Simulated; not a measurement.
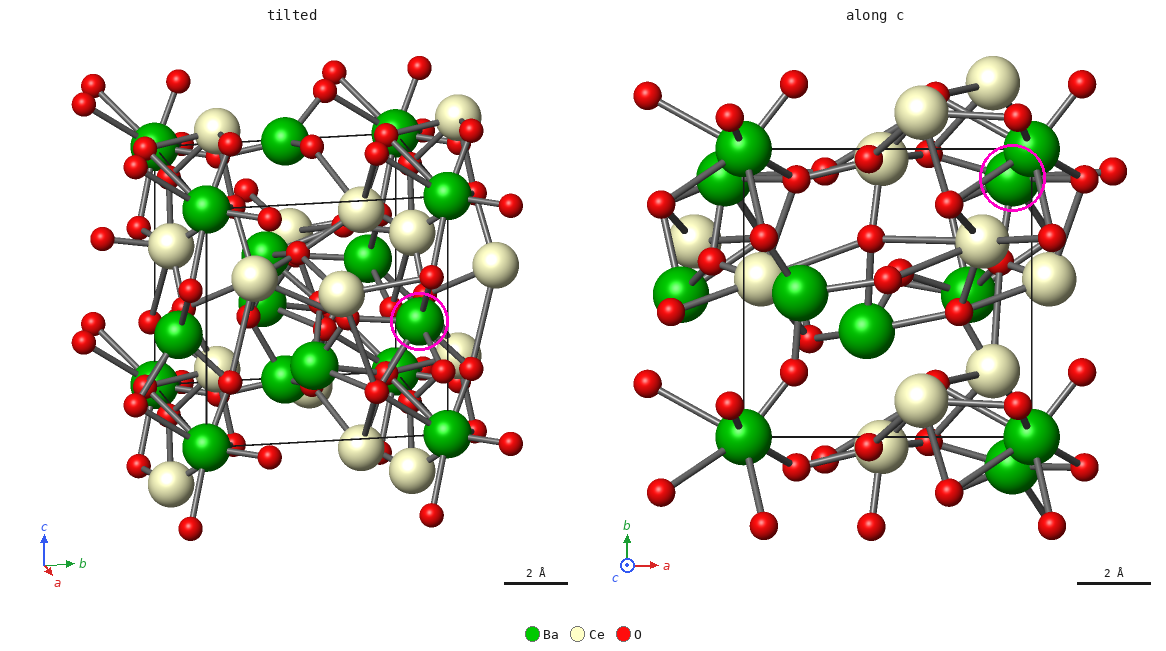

An orthographic ball-and-stick view of the structure, slightly off an axis and along the c axis. The lines enclose the simulation cell; boundary atoms appear with their images. Bonds that leave the box are completed with the atoms at their other ends.

The composition is BaCeO3.

Is there crystalline order inside this cell?

Answer. No. The atoms show no order inside the cell (space group P1); it is a periodic model of a disordered solid.

Which atom does the ring mark, and what are its neighbours?

Answer. It is a barium atom, bonded to seven O at about 2.3 to 2.9 Å.

The structure comes from a structure based on an entry of the Crystallography Open Database. Earlier steps of the study may have refined or changed the cell and positions. It was set up as input for a calculation with the program.

Run time: the PBE relaxation behind this (25 atoms in its input) lasted 24 s of wall time on 8 threads of Arm Neoverse V1, with a peak memory of 0.64 GiB. The host was shared, so the time is rough. The program was a development build.
